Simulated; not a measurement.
# Single-point calculation of AlP

AlP (Cm, 8 atoms in the cell), computed with DFT, PBE, plane waves, PAW, no spin polarisation.

The structure derives from an entry of the Crystallography Open Database. Some settings of this run were made unusual or wrong on purpose. Figures and captions count atoms from 1; the log counts them from 0 in places.

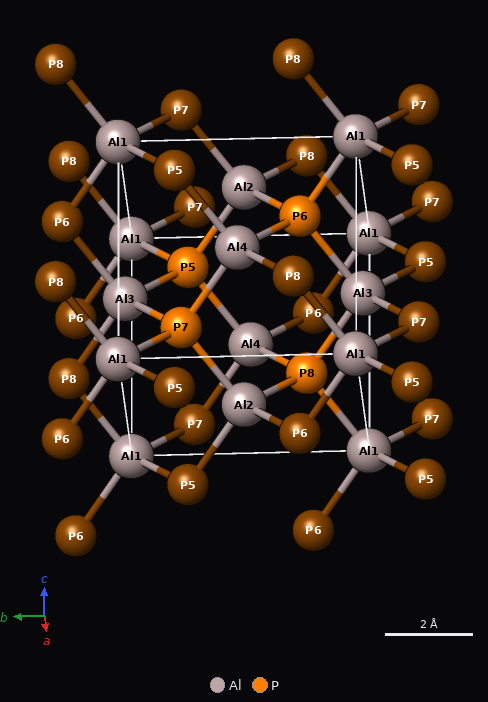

The input geometry (ball-and-stick view of the cell of the calculation, seen at an oblique angle; neighbours outside the cell are drawn fainter; atoms are numbered from 1 in the order of the input). Near neighbours in the crystal (not all of them lie inside the picture): Al has 4 P at 2.37 to 2.40 Å; P has 4 Al at 2.37 to 2.40 Å.

### Input file
```yaml
crystal:
  lattice:
    - [5.5068011467, 0.0, 0.0]
    - [0.0, -5.5068011467, 0.0]
    - [0.0, 0.0, -5.5068011467]
  atoms:
    - { symbol: Al, position: [0.0025681217, 0.0025681217, 0.0] }
    - { symbol: Al, position: [0.5, 0.5, 0.0] }
    - { symbol: Al, position: [0.5, 0.0, 0.5] }
    - { symbol: Al, position: [0.0, 0.5, 0.5] }
    - { symbol: P, position: [0.75, 0.75, 0.75] }
    - { symbol: P, position: [0.25, 0.25, 0.75] }
    - { symbol: P, position: [0.25, 0.75, 0.25] }
    - { symbol: P, position: [0.75, 0.25, 0.25] }
basis:
  ecutwfc: 420
kpoints:
  mp_grid: { grid: [6, 6, 6] }
hamiltonian:
  xc: pbe
scf:
  occupations: { method: gaussian, width: 0.05 }
  mixing: { algorithm: anderson, beta: 0.005, ndim: 1 }
  max_iter: 60
output:
  forces: true
  eigenvalues: true
  stress: true
```

Command:
```bash
dft run input.yaml --threads 1 --pin off --max-ram 2560MiB --backend cpu --events-out ev --progress --plain --runs-dir out
```

### Log
```
Engine: dft, aarch64-unknown-linux-gnu
Pseudopotentials: kind: paw
Pseudopotential: Al, paw, valence charge 3, recommended cutoff 420 eV (normal), Al.paw
Pseudopotential: P, paw, valence charge 5, recommended cutoff 420 eV (normal), P.paw
Functional definition: PBE
  parameter kappa = 0.804
  parameter beta = 0.06672455060314922
  exchange = pbe_x(kappa = kappa, mu = beta*pi^2/3)
  correlation = pbe_c(beta = beta)
Crystal: 8 atoms, lattice volume = 166.993 Å³
Basis set: ecut = 420 eV, 3239 PW (Γ), exchange–correlation on 80×80×80 points (8 copies of the dense FFT grid, shifted against one another)
Bands: 24, of which v1, the nominal top of the filled ones, is band 16 counted from 1 (15 counted from 0)
Symmetry: 2 space group operations
Space group: Cm (ITA 8), of the structure as read, at distance tolerance 5.5e-5 Å
k-points: 68 of 216 (time reversal used)
Non-local potential: Al, projectors of the file, l = 0: 2, l = 1: 2, l = 2: 1
Non-local potential: P, projectors of the file, l = 0: 2, l = 1: 2, l = 2: 2
PAW form: soft (Blöchl's): semilocal exchange-correlation on the pseudo side does not see the compensation charge
PAW one-centre angular grid: Al, 110 points (default); XC on 64 Gauss nodes
PAW one-centre angular grid: P, 110 points (default); XC on 64 Gauss nodes
Initial density: superposition of atomic densities (neutral atoms: chi_scale 0, normalization atom), corrected by the library's trained network
Initial wavefunctions: pseudopotential atomic-orbital guess
Functional: x = pbe(κ = 0.804, μ = 0.2195149727645171), c = pbe(β = 0.06672455060314922)
SCF iter   1: F=—  HF=-5177.774723 eV  |F-HF|=—  |Δ(HF+E_count)|=         —  Δρ=1.40e-3  dr2=5.85e-3  ethr=1.77e-3  ⟨swp⟩=9.5  Hψ=11207  notcnv=0
preconditioner: auto → Resta (q_TF=auto, 2.072 Å⁻¹)  ε∞=4.7  [insulator: Δε(μ)=1.573 eV  Ē_g=8.394 eV  σ=0.050 eV  W_gap=1.00  n_scr=26 (ndim 1)  ℏωp=16.3 eV  f_vac=0.000  D(μ)=0.00/eV (n_scr^D=0)  ε∞_Penn≈4.7]
SCF iter   2: F=—  HF=-5177.775459 eV  |F-HF|=—  |Δ(HF+E_count)|=   7.35e-4  Δρ=1.38e-3  dr2=5.70e-3  ethr=1.83e-5  ⟨swp⟩=1.8  Hψ=2826  notcnv=0  defer=49
SCF iter   3: F=—  HF=-5177.775450 eV  |F-HF|=—  |Δ(HF+E_count)|=   8.73e-6  Δρ=1.37e-3  dr2=5.64e-3  ethr=1.78e-5  ⟨swp⟩=1.0  Hψ=1424  notcnv=0  defer=31
automatic band count: iteration 3 solves 23 bands in place of 24: the levels show a gap, and the empty bands left out lie too high to hold charge; the band table lists the bands solved (type scf.n_extra_bands for more)
SCF iter   4: F=—  HF=-5177.775437 eV  |F-HF|=—  |Δ(HF+E_count)|=   1.33e-5  Δρ=1.37e-3  dr2=5.58e-3  ethr=1.76e-5  ⟨swp⟩=1.0  Hψ=1424  notcnv=0  defer=31
SCF iter   5: F=—  HF=-5177.775424 eV  |F-HF|=—  |Δ(HF+E_count)|=   1.31e-5  Δρ=1.36e-3  dr2=5.52e-3  ethr=1.74e-5  ⟨swp⟩=1.0  Hψ=1424  notcnv=0  defer=31
SCF iter   6: F=—  HF=-5177.775411 eV  |F-HF|=—  |Δ(HF+E_count)|=   1.24e-5  Δρ=1.35e-3  dr2=5.46e-3  ethr=1.72e-5  ⟨swp⟩=1.1  Hψ=1428  notcnv=0  defer=31
SCF iter   7: F=—  HF=-5177.775399 eV  |F-HF|=—  |Δ(HF+E_count)|=   1.18e-5  Δρ=1.34e-3  dr2=5.39e-3  ethr=1.71e-5  ⟨swp⟩=1.1  Hψ=1430  notcnv=0  defer=31
SCF iter   8: F=—  HF=-5177.775387 eV  |F-HF|=—  |Δ(HF+E_count)|=   1.20e-5  Δρ=1.34e-3  dr2=5.33e-3  ethr=1.69e-5  ⟨swp⟩=1.0  Hψ=1428  notcnv=0  defer=31
SCF iter   9: F=—  HF=-5177.775375 eV  |F-HF|=—  |Δ(HF+E_count)|=   1.22e-5  Δρ=1.33e-3  dr2=5.27e-3  ethr=1.67e-5  ⟨swp⟩=1.1  Hψ=1429  notcnv=0  defer=31
SCF iter  10: F=—  HF=-5177.775364 eV  |F-HF|=—  |Δ(HF+E_count)|=   1.06e-5  Δρ=1.32e-3  dr2=5.21e-3  ethr=1.65e-5  ⟨swp⟩=1.1  Hψ=1430  notcnv=0  defer=31
SCF iter  11: F=—  HF=-5177.775353 eV  |F-HF|=—  |Δ(HF+E_count)|=   1.15e-5  Δρ=1.31e-3  dr2=5.15e-3  ethr=1.63e-5  ⟨swp⟩=1.1  Hψ=1431  notcnv=0  defer=31
SCF iter  12: F=—  HF=-5177.775342 eV  |F-HF|=—  |Δ(HF+E_count)|=   1.10e-5  Δρ=1.31e-3  dr2=5.10e-3  ethr=1.61e-5  ⟨swp⟩=1.1  Hψ=1442  notcnv=0  defer=31
SCF iter  13: F=—  HF=-5177.775332 eV  |F-HF|=—  |Δ(HF+E_count)|=   1.01e-5  Δρ=1.30e-3  dr2=5.04e-3  ethr=1.59e-5  ⟨swp⟩=1.1  Hψ=1428  notcnv=0  defer=31
SCF iter  14: F=—  HF=-5177.775322 eV  |F-HF|=—  |Δ(HF+E_count)|=   1.02e-5  Δρ=1.29e-3  dr2=4.98e-3  ethr=1.57e-5  ⟨swp⟩=1.1  Hψ=1428  notcnv=0  defer=31
SCF iter  15: F=—  HF=-5177.775311 eV  |F-HF|=—  |Δ(HF+E_count)|=   1.06e-5  Δρ=1.29e-3  dr2=4.92e-3  ethr=1.56e-5  ⟨swp⟩=1.1  Hψ=1429  notcnv=0  defer=31
SCF iter  16: F=—  HF=-5177.775301 eV  |F-HF|=—  |Δ(HF+E_count)|=   1.04e-5  Δρ=1.28e-3  dr2=4.87e-3  ethr=1.54e-5  ⟨swp⟩=1.1  Hψ=1428  notcnv=0  defer=31
SCF iter  17: F=—  HF=-5177.775290 eV  |F-HF|=—  |Δ(HF+E_count)|=   1.10e-5  Δρ=1.27e-3  dr2=4.81e-3  ethr=1.52e-5  ⟨swp⟩=1.1  Hψ=1428  notcnv=0  defer=31
SCF iter  18: F=—  HF=-5177.775279 eV  |F-HF|=—  |Δ(HF+E_count)|=   1.06e-5  Δρ=1.26e-3  dr2=4.76e-3  ethr=1.50e-5  ⟨swp⟩=1.1  Hψ=1430  notcnv=0  defer=31
SCF iter  19: F=—  HF=-5177.775269 eV  |F-HF|=—  |Δ(HF+E_count)|=   9.92e-6  Δρ=1.26e-3  dr2=4.71e-3  ethr=1.49e-5  ⟨swp⟩=1.0  Hψ=1429  notcnv=0  defer=31
SCF iter  20: F=—  HF=-5177.775259 eV  |F-HF|=—  |Δ(HF+E_count)|=   9.93e-6  Δρ=1.25e-3  dr2=4.65e-3  ethr=1.47e-5  ⟨swp⟩=1.0  Hψ=1426  notcnv=0  defer=31
SCF iter  21: F=—  HF=-5177.775250 eV  |F-HF|=—  |Δ(HF+E_count)|=   9.79e-6  Δρ=1.24e-3  dr2=4.60e-3  ethr=1.45e-5  ⟨swp⟩=1.1  Hψ=1434  notcnv=0  defer=31
SCF iter  22: F=—  HF=-5177.775240 eV  |F-HF|=—  |Δ(HF+E_count)|=   9.29e-6  Δρ=1.24e-3  dr2=4.55e-3  ethr=1.44e-5  ⟨swp⟩=1.0  Hψ=1427  notcnv=0  defer=31
SCF iter  23: F=—  HF=-5177.775231 eV  |F-HF|=—  |Δ(HF+E_count)|=   9.29e-6  Δρ=1.23e-3  dr2=4.50e-3  ethr=1.42e-5  ⟨swp⟩=1.0  Hψ=1425  notcnv=0  defer=31
SCF iter  24: F=—  HF=-5177.775223 eV  |F-HF|=—  |Δ(HF+E_count)|=   8.21e-6  Δρ=1.22e-3  dr2=4.45e-3  ethr=1.41e-5  ⟨swp⟩=1.0  Hψ=1429  notcnv=0  defer=31
SCF iter  25: F=—  HF=-5177.775214 eV  |F-HF|=—  |Δ(HF+E_count)|=   9.07e-6  Δρ=1.22e-3  dr2=4.40e-3  ethr=1.39e-5  ⟨swp⟩=1.1  Hψ=1428  notcnv=0  defer=31
SCF iter  26: F=—  HF=-5177.775205 eV  |F-HF|=—  |Δ(HF+E_count)|=   8.31e-6  Δρ=1.21e-3  dr2=4.35e-3  ethr=1.37e-5  ⟨swp⟩=1.0  Hψ=1425  notcnv=0  defer=31
SCF iter  27: F=—  HF=-5177.775197 eV  |F-HF|=—  |Δ(HF+E_count)|=   8.66e-6  Δρ=1.20e-3  dr2=4.30e-3  ethr=1.36e-5  ⟨swp⟩=1.1  Hψ=1432  notcnv=0  defer=31
SCF iter  28: F=—  HF=-5177.775188 eV  |F-HF|=—  |Δ(HF+E_count)|=   8.58e-6  Δρ=1.20e-3  dr2=4.25e-3  ethr=1.34e-5  ⟨swp⟩=1.0  Hψ=1427  notcnv=0  defer=31
SCF iter  29: F=—  HF=-5177.775180 eV  |F-HF|=—  |Δ(HF+E_count)|=   7.83e-6  Δρ=1.19e-3  dr2=4.20e-3  ethr=1.33e-5  ⟨swp⟩=1.0  Hψ=1426  notcnv=0  defer=31
SCF iter  30: F=—  HF=-5177.775173 eV  |F-HF|=—  |Δ(HF+E_count)|=   7.74e-6  Δρ=1.18e-3  dr2=4.16e-3  ethr=1.31e-5  ⟨swp⟩=1.1  Hψ=1428  notcnv=0  defer=31
SCF iter  31: F=—  HF=-5177.775171 eV  |F-HF|=—  |Δ(HF+E_count)|=   1.37e-6  Δρ=1.18e-3  dr2=4.11e-3  ethr=3.13e-6  ⟨swp⟩=8.0  Hψ=10447  notcnv=0
Mixer restart at iter 31: flushing history
automatic band count: iteration 31 solves 24 bands in place of 23: the mixing has stalled, and the SCF is to minimise its free energy, so it keeps every band
iteration 31: the SCF's residuals had fallen too slowly under its mixing. It goes on by minimising its free energy, and can end on another state than longer mixing would; under `scf.algorithm: density_mixing` no SCF does so, but by `scf.convergence.dm_fallback`
SCF iter  32: F=—  HF=-5177.775208 eV  |F-HF|=—  |Δ(HF+E_count)|=   3.65e-5  Δρ=6.85e-4  dr2=1.33e-3  ethr=3.13e-6  ⟨swp⟩=7.0  Hψ=15127  notcnv=0
SCF iter  33: F=—  HF=-5177.774730 eV  |F-HF|=—  |Δ(HF+E_count)|=   4.77e-4  Δρ=1.21e-4  dr2=4.63e-5  ethr=3.13e-6  ⟨swp⟩=5.0  Hψ=8624  notcnv=0
SCF iter  34: F=—  HF=-5177.774716 eV  |F-HF|=—  |Δ(HF+E_count)|=   1.41e-5  Δρ=8.44e-6  dr2=2.04e-7  ethr=1.45e-7  ⟨swp⟩=3.7  Hψ=5676  notcnv=0
SCF iter  35: F=-5177.774716 eV  HF=-5177.774716 eV  |F-HF|=6.49e-10  |Δ(HF+E_count)|=   4.25e-8  Δρ=6.72e-7  dr2=1.11e-9  ethr=3.13e-10  ⟨swp⟩=3.0  Hψ=6397  notcnv=0
SCF iter  36: F=-5177.774716 eV  HF=-5177.774716 eV  |F-HF|=6.53e-10  |Δ(HF+E_count)|=  1.82e-12  Δρ=6.73e-7  dr2=1.11e-9  ethr=3.47e-12  ⟨swp⟩=1.2  Hψ=6422  notcnv=0
SCF 1 converged in 36 iterations: F = -5177.774716 eV  dr2 = 1.11e-9
  greatest PAW one-centre occupation: 0.780 electrons in one spin orbital (limit 2), on the P atom at site 5 (counted from 0), in its partial waves of l = 0
```

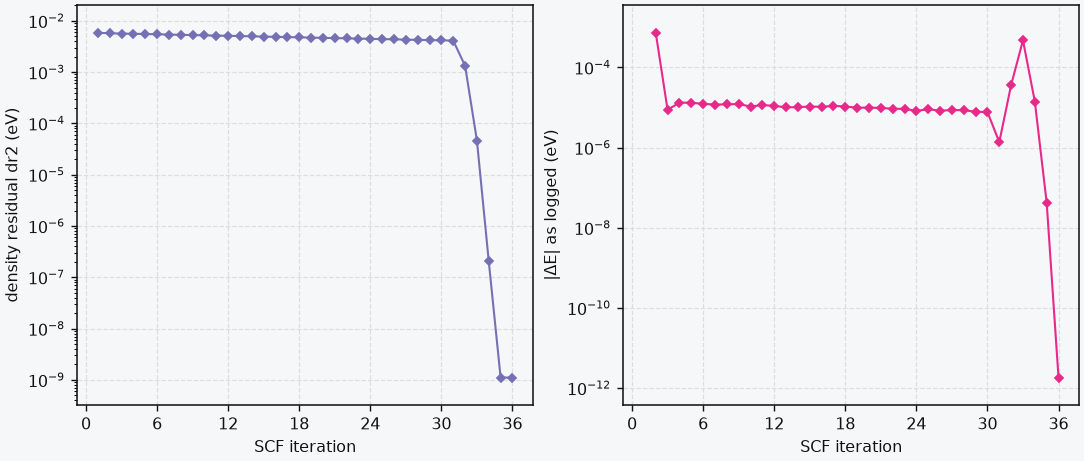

Convergence of the self-consistent field: density residual dr2 and size of the energy change against the SCF iteration. The residual lingers near 5 × 10⁻³ from about step 1 to 31 before it falls again.

```
SCF converged after 36 iterations
Free energy (F): -5177.774716 eV
Harris-Foulkes:  -5177.774716 eV  (|F-HF|=6.53e-10)
Internal energy: -5177.774716 eV  (E = F + TS)
E sigma→0 (E₀):  -5177.774716 eV
Fermi energy:    5.609876 eV
--- Per-component energies (eV) ---
  E_band       = 13.470156
  E_kinetic    = 372.482758
  E_local      = -336.359450  (includes V_loc(G=0)·N_el)
  E_nonlocal   = 177.747058
  E_hartree    = 101.803921
  E_xc         = -405.037930
  E_vxc        = -358.791831  (∫ρ·V_xc dr)
  E_paw        = -4147.355229  (= ΣΔE_a)
  E_vpaw       = -45.216382  (= ΣTr[D̂ρ^β])
  E_aug_tail   = 0.000004  (compensation charges beyond the density's cutoff)
  E_ewald      = -941.055848
  E_smearing   = -0.000000  (= −TS)
  E_closure    = 0.000000  (closes the sum)
  Σ components = -5177.774716   (vs F -5177.774716, Δ=0.00e0)
--- Forces (eV/Å), atoms counted from 1 ---
  atom   1  Al    -0.15066821     0.15066821    -0.00541744
  atom   2  Al     0.02287370    -0.02287370     0.00002617
  atom   3  Al     0.02287263     0.03175635    -0.00004650
  atom   4  Al    -0.03175635    -0.02287263    -0.00004650
  atom   5  P      0.05800183    -0.05800183    -0.04907711
  atom   6  P      0.06174132    -0.06174132     0.05379353
  atom   7  P      0.00812932    -0.00880700     0.00038395
  atom   8  P      0.00880700    -0.00812932     0.00038395
  max |Σ_I F_I| component: 1.24e-6 eV/Å
--- Stress (GPa, compression-positive) ---
        0.042886      -0.004170       0.104170
       -0.004170       0.042886      -0.104170
        0.104169      -0.104169       0.045991
  P = ⅓ Tr σ = 0.0439 GPa (0.439 kbar)
--- Band table (eV; the first three rows and the last of 68) ---
  k-point 0: bands = ["-6.5547", "-4.3226", "-4.3027", "-4.2831", "-0.4173", "-0.4172", "-0.4170", "2.7408", "2.7500", "2.7537", "2.7541", "2.7577", "2.7672", "4.7869", "4.8005", "4.8144", "6.4054", "6.4320", "6.4580", "7.2774", "7.2776", "7.2779", "7.8903", "9.3233"]
  k-point 1: bands = ["-6.4548", "-4.5640", "-4.2915", "-4.2902", "-0.3430", "-0.3427", "-0.0497", "2.4809", "2.4815", "2.5503", "2.5504", "2.8474", "2.8477", "4.2164", "4.5767", "4.5774", "6.5957", "6.9358", "6.9368", "7.4509", "7.7973", "7.7978", "8.5002", "9.0337"]
  k-point 2: bands = ["-6.1617", "-5.1218", "-4.2688", "-4.2685", "-0.1635", "-0.1633", "0.8280", "1.9795", "1.9797", "2.2173", "2.2180", "3.1010", "3.1205", "3.1229", "4.0782", "4.0786", "7.0437", "7.9897", "8.1258", "8.1270", "8.3758", "9.0742", "9.0747", "9.3314"]
  k-point 67: bands = ["-4.9689", "-4.9393", "-4.9393", "-4.9103", "-0.6338", "-0.6097", "-0.6097", "-0.5856", "4.0155", "4.0424", "4.0436", "4.0456", "4.0626", "4.0646", "4.0661", "4.0930", "7.5182", "7.5227", "7.5230", "7.5276", "9.5807", "9.5845", "9.6057", "9.6087"]
```

### Outcome

| quantity | value |
| --- | --- |
| outcome | converged |
| space group (tolerance 0.01 Å) | Cm (8) |
| electrons treated | 32 |
| free energy | −5177.7747 eV |
| Fermi energy | 5.610 eV |
| gap on the k-point mesh | 1.59 eV |
| pressure | 0.04 GPa |
| largest force (length of the vector) | 0.213 eV/Å |
| hardware | 1 thread of Arm Neoverse V2, 24 GiB of memory available, shared host |
| wall time | 1.7 min |
| peak memory | 0.74 GiB |

### Notes

This input holds a deliberate fault: mixing far too weak (`scf.mixing`). It hardly changed the energy here: the run converged to that of the sound run within 1 meV per atom.
